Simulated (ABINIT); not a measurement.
# TiSeS (P3m1) in ABINIT: further runs

One crystal, TiSeS, is run at these levels: PBEsol, LDA; tasks: band structure.

Program: ABINIT 10.8.3 (patched build). These are calculated values, not measurements. Logs are shortened: lines on timing, memory, paths and dates and some standing lists are left out, and cuts for length are marked. The log counts tension as positive stress, the text compression.

## (1) The structure

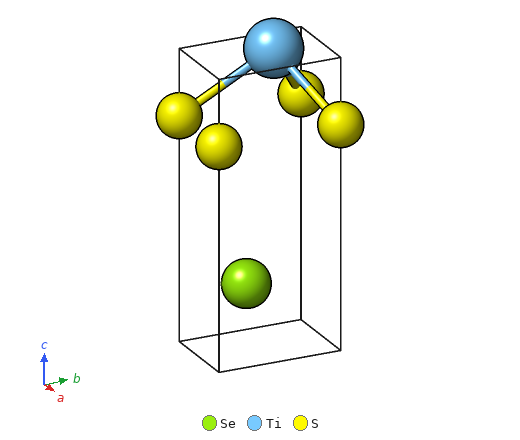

The structure, seen slightly off an axis (selenium green, titanium blue, sulfur yellow).

The cell comes from a database or a generator and needn't be the stable form of this composition.

## (2) Band structure, PBEsol

run.abi

```
ndtset 2

pp_dirpath "./"
pseudos "Se.upf, Ti.upf, S.upf"

acell 3.4882679803 3.4882679802 6.18189375 Angstrom
rprim
     1.0000000000     0.0000000000     0.0000000000
    -0.5000000000     0.8660254038     0.0000000000
     0.0000000000     0.0000000000     1.0000000000
ntypat 3
znucl 34 22 16
natom 3
typat 1 2 3
xred
     0.6666666667     0.3333333333     0.2432106800
     0.3333333333     0.6666666667     0.9859768000
     0.0000000000     0.0000000000     0.7708135100

ecut 1170.089609 eV

ixc -116133

occopt 3
tsmear 0.00183747

nstep 100

iomode 3
prtwf 0
prteig 0
prtebands 0
enunit 1
prtden1 1

kptopt1 1
ngkpt1 9 9 5
nshiftk1 1
shiftk1 0.0 0.0 0.0
nband1 21
tolvrs1 1.0e-10

iscf2 -2
getden2 1
nband2 27
nbdbuf2 4
tolwfr2 1.0e-11
kptopt2 -7
ndivsm2 5
prteig2 1
kptbounds2
     0.0000000000     0.0000000000     0.0000000000
     0.5000000000     0.0000000000     0.0000000000
     0.3333333333     0.3333333333     0.0000000000
     0.0000000000     0.0000000000     0.0000000000
     0.0000000000     0.0000000000     0.5000000000
     0.5000000000     0.0000000000     0.5000000000
     0.3333333333     0.3333333333     0.5000000000
     0.0000000000     0.0000000000     0.5000000000
```

Potentials or basis: PseudoDojo NC SR PBEsol v0.4.1 standard.

Started as:

```console
abinit run.abi > log 2>&1
```

run.abo:

```text
.Version 10.8.3 of ABINIT
 DATASET    1 : space group P3 m 1 (#156); Bravais hP (primitive hexag.)
================================================================================
 Values of the parameters that define the memory need for DATASET  1.
     intxc =       0    ionmov =       0      iscf =       7    lmnmax =       6
     lnmax =       6     mgfft =      72  mpssoang =       3    mqgrid =    3449
     natom =       3  nloc_mem =       1    nspden =       1   nspinor =       1
    nsppol =       1      nsym =       6    n1xccc =    2501    ntypat =       3
    occopt =       3   xclevel =       2
       mpw =        5946          nfft =      115200          nkpt =          50
================================================================================
================================================================================

 DATASET    2 : space group P3 m 1 (#156); Bravais hP (primitive hexag.)
================================================================================
 Values of the parameters that define the memory need for DATASET  2.
     intxc =       0    ionmov =       0      iscf =      -2    lmnmax =       6
     lnmax =       6     mgfft =      72  mpssoang =       3    mqgrid =    3449
     natom =       3  nloc_mem =       1    nspden =       1   nspinor =       1
    nsppol =       1      nsym =       6    n1xccc =    2501    ntypat =       3
    occopt =       3   xclevel =       2
       mpw =        5950          nfft =      115200          nkpt =          62
================================================================================
================================================================================

--------------------------------------------------------------------------------
------------- Echo of variables that govern the present computation ------------
--------------------------------------------------------------------------------
 -outvars: echo values of preprocessed input variables --------
            acell      6.5918711365E+00  6.5918711364E+00  1.1682086127E+01 Bohr
              amu      7.89600000E+01  4.78800000E+01  3.20660000E+01
             ecut      4.30000000E+01 Hartree
           enunit           1
           getden1          0
           getden2          1
             iscf1          7
             iscf2         -2
                       outvar_i_n : Printing only first  50 k-points.
              ixc     -116133
           jdtset        1    2
                       outvar_i_n : Printing only first  50 k-points.
           kptopt1          1
           kptopt2         -7
         kptrlatt        9    0    0      0    9    0      0    0    5
          kptrlen1     5.84104306E+01
[... 899 lines left out ...]
    3        2.00000          3.90678599
================================================================================

 ----iterations are completed or convergence reached----

 Mean square residual over all n,k,spin=   56.542E-13; max=  99.979E-13
 reduced coordinates (array xred) for    3 atoms
       0.666666666700      0.333333333300      0.243210680000
       0.333333333367      0.666666666633      0.985976800000
       0.000000000033     -0.000000000033      0.770813510000

 cartesian coordinates (angstrom) at end:
    1      1.74413399034108     1.00697622860441     1.50350258262525
    2      0.00000000020775     2.01395245730951     6.09520381756500
    3      0.00000000017441    -0.00000000010070     4.76508721988456
 length scales=  6.591871136540  6.591871136352 11.682086126961 bohr
              =  3.488267980300  3.488267980200  6.181893750000 angstroms
 Eigenvalues (   eV  ) for nkpt=  62  k points:
 kpt#   1, nband= 27, wtk=  1.00000, kpt=  0.0000  0.0000  0.0000 (reduced coord)
 -52.60759  -42.44693  -42.44693  -42.40837  -42.40837  -42.38986  -28.94617  -28.92386
 -28.92386   -8.97127   -7.60320   -0.31596    2.05162    2.05162    4.35831    5.14174
   5.14174    5.22177    5.22177    5.70978    8.33310    8.33310   10.40859   10.78994
  14.18122   14.18122   15.11316
 kpt#   2, nband= 27, wtk=  1.00000, kpt=  0.0500  0.0000  0.0000 (reduced coord)
 -52.60737  -42.44693  -42.44688  -42.40838  -42.40837  -42.38984  -28.94564  -28.92648
 -28.92445   -8.94318   -7.59453   -0.28106    1.98238    2.06024    4.38664    4.72993
   4.85371    5.38190    5.49823    5.79523    8.20847    8.31017   10.56008   10.99425
  14.09881   14.28861   15.14517
 kpt#   3, nband= 27, wtk=  1.00000, kpt=  0.1000  0.0000  0.0000 (reduced coord)
 -52.60673  -42.44691  -42.44674  -42.40841  -42.40839  -42.38977  -28.94410  -28.93407
 -28.92617   -8.86019   -7.56928   -0.17762    1.80100    2.08406    4.09983    4.44789
   4.53841    5.39601    5.77566    5.94507    7.96992    8.25571   10.93255   11.48583
  13.91071   14.59778   15.51817
 kpt#   4, nband= 27, wtk=  1.00000, kpt=  0.1500  0.0000  0.0000 (reduced coord)
 -52.60573  -42.44689  -42.44651  -42.40846  -42.40842  -42.38965  -28.94619  -28.94138
[... 279 lines left out ...]
 -52.60679  -42.44691  -42.44675  -42.40841  -42.40839  -42.38977  -28.94428  -28.93327
 -28.92607   -8.68291   -7.85687    0.80854    1.57658    2.09515    2.98890    4.14512
   4.44858    5.46794    5.69262    6.39755    8.02340    8.35228   11.41423   12.87573
  13.56392   13.86733   14.59798
 kpt#  61, nband= 27, wtk=  1.00000, kpt=  0.0278  0.0278  0.5000 (reduced coord)
 -52.60738  -42.44693  -42.44689  -42.40838  -42.40837  -42.38984  -28.94571  -28.92629
 -28.92441   -8.75811   -7.88928    0.73189    1.88411    2.07747    2.71686    4.69204
   4.79500    5.37995    5.44017    6.20680    8.34606    8.45937   10.99947   12.53428
  13.66771   14.07267   14.26267
 kpt#  62, nband= 27, wtk=  1.00000, kpt=  0.0000  0.0000  0.5000 (reduced coord)
 -52.60759  -42.44693  -42.44693  -42.40837  -42.40837  -42.38986  -28.94621  -28.92386
 -28.92386   -8.78358   -7.90032    0.70554    2.07008    2.07008    2.54088    5.05215
   5.05215    5.21398    5.21398    6.11032    8.49462    8.49462   10.82712   12.40548
  13.68751   14.15729   14.15729

== END DATASET(S) ==============================================================
================================================================================

 -outvars: echo values of variables after computation  --------
            acell      6.5918711365E+00  6.5918711364E+00  1.1682086127E+01 Bohr
           etotal1    -1.9156395871E+02
            fcart1     6.7228942607E-29 -1.1644394434E-28  5.8153189024E-04
                      -1.1913989829E-29  2.0635635705E-29 -2.9443651916E-03
                      -5.5314952778E-29  9.5808308631E-29  2.3628333013E-03
            rprim      1.0000000000E+00  0.0000000000E+00  0.0000000000E+00
                      -5.0000000000E-01  8.6602540380E-01  0.0000000000E+00
                       0.0000000000E+00  0.0000000000E+00  1.0000000000E+00
           strten1     1.2106868543E-04  1.2106868564E-04  4.0084274442E-05
                       0.0000000000E+00  0.0000000000E+00 -1.5536071362E-13
           xangst      1.7441339903E+00  1.0069762286E+00  1.5035025826E+00
                       2.0774673980E-10  2.0139524573E+00  6.0952038176E+00
                       1.7441341344E-10 -1.0069763120E-10  4.7650872199E+00
             xred      6.6666666670E-01  3.3333333330E-01  2.4321068000E-01
                       3.3333333337E-01  6.6666666663E-01  9.8597680000E-01
                       3.3333336091E-11 -3.3333336091E-11  7.7081351000E-01
 Calculation completed.
```

Wall time 8.4 min (1 thread of Arm Neoverse V2, shared host); peak memory 0.22 GiB.

What came out:

* Free energy: -5212.7209 eV
* Pressure: -2.8 GPa
* Largest force: 0.151 eV/Å
* Band gap on the k mesh: none (metal or under the smearing width)
* Valence electrons inside the program's atomic spheres: Se 13.24; Ti 9.43; S 3.91

Forces on the atoms (eV/Å):
```
Se   0.000  0.000  0.030
Ti   0.000  0.000 -0.151
S    0.000  0.000  0.122
```

Stress tensor (GPa, compression positive):
```
-3.56  0.00  0.00
 0.00 -3.56  0.00
 0.00  0.00 -1.18
```

Levels at the corners of the path, in eV from the Fermi level:
```tsv
point	band 15	band 16	band 17	band 18	band 19	band 20
Γ	-0.47	0.31	0.31	0.39	0.39	0.88
M	-2.71	-2.37	-1.32	0.13	1.35	1.70
K	-2.66	-2.55	-2.41	1.01	1.45	1.68
Γ	-0.47	0.31	0.31	0.39	0.39	0.88
A	-2.29	0.23	0.23	0.39	0.39	1.28
L	-2.78	-1.53	-1.16	-0.06	1.35	1.67
H	-2.94	-2.23	-2.20	1.00	1.29	1.38
A	-2.29	0.23	0.23	0.39	0.39	1.28
```

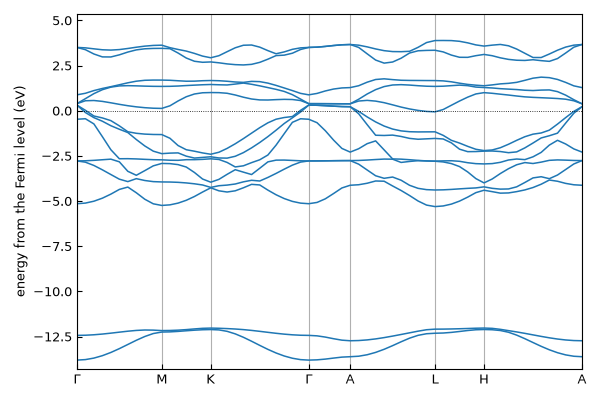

Bands along the path. Deeper bands lie below the picture.

Caveat: this functional lacks dispersion, which binds the layers, so the pressure and a relaxed spacing across them are unreliable.

## (3) Band structure, LDA

Edit run.abi of step 2 so:

```diff
@@ -3,3 +3,3 @@
 pp_dirpath "./"
-pseudos "Se.upf, Ti.upf, S.upf"
+pseudos "Se.LDA_PW-JTH.xml, Ti.LDA_PW-JTH.xml, S.LDA_PW-JTH.xml"
 
@@ -19,5 +19,6 @@
 
-ecut 1170.089609 eV
+ecut 544.227725 eV
+pawecutdg 40.0
 
-ixc -116133
+ixc 7
 
@@ -39,4 +40,4 @@
 shiftk1 0.0 0.0 0.0
-nband1 21
-tolvrs1 1.0e-10
+nband1 16
+tolvrs1 1.0e-9
 
@@ -44,3 +45,3 @@
 getden2 1
-nband2 27
+nband2 22
 nbdbuf2 4
```

Potentials or basis: JTH PAW LDA v2.0.

Started as:

```console
abinit run.abi > log 2>&1
```

Run time: 96 s. Hardware: 1 thread of Arm Neoverse V2, shared host; peak memory 0.14 GiB.

The run converged. Its results:

- Free energy: -2147.0812 eV
- Pressure: -5.1 GPa
- Largest force: 0.299 eV/Å
- Band gap on the k mesh: none (metal or under the smearing width)
- Valence electrons inside the program's atomic spheres: Se 3.96; Ti 10.15; S 3.58

Forces on the atoms (eV/Å):
```
Se   0.000  0.000 -0.136
Ti   0.000  0.000 -0.162
S    0.000  0.000  0.299
```

Stress tensor (GPa, compression positive):
```
-5.80  0.00  0.00
 0.00 -5.80  0.00
 0.00  0.00 -3.57
```

Levels at the corners of the path, in eV from the Fermi level:
```csv
point,band 9,band 10,band 11,band 12,band 13,band 14,band 15,band 16
Γ,-2.73,-0.43,0.35,0.35,0.39,0.39,0.87,3.51
M,-2.88,-2.67,-2.34,-1.27,0.13,1.33,1.68,3.44
K,-3.90,-2.61,-2.48,-2.38,0.99,1.45,1.66,2.70
Γ,-2.73,-0.43,0.35,0.35,0.39,0.39,0.87,3.51
A,-2.72,-2.28,0.26,0.26,0.38,0.38,1.27,3.67
L,-2.76,-2.74,-1.48,-1.11,-0.06,1.33,1.65,3.35
H,-3.94,-2.89,-2.19,-2.18,0.99,1.27,1.37,3.13
A,-2.72,-2.28,0.26,0.26,0.38,0.38,1.27,3.67
```

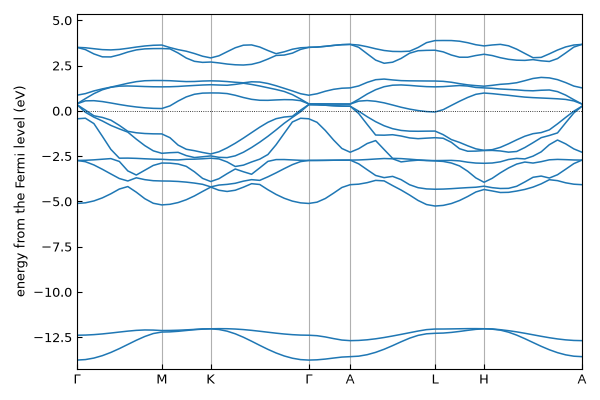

Bands along the path. Deeper bands lie below the picture.
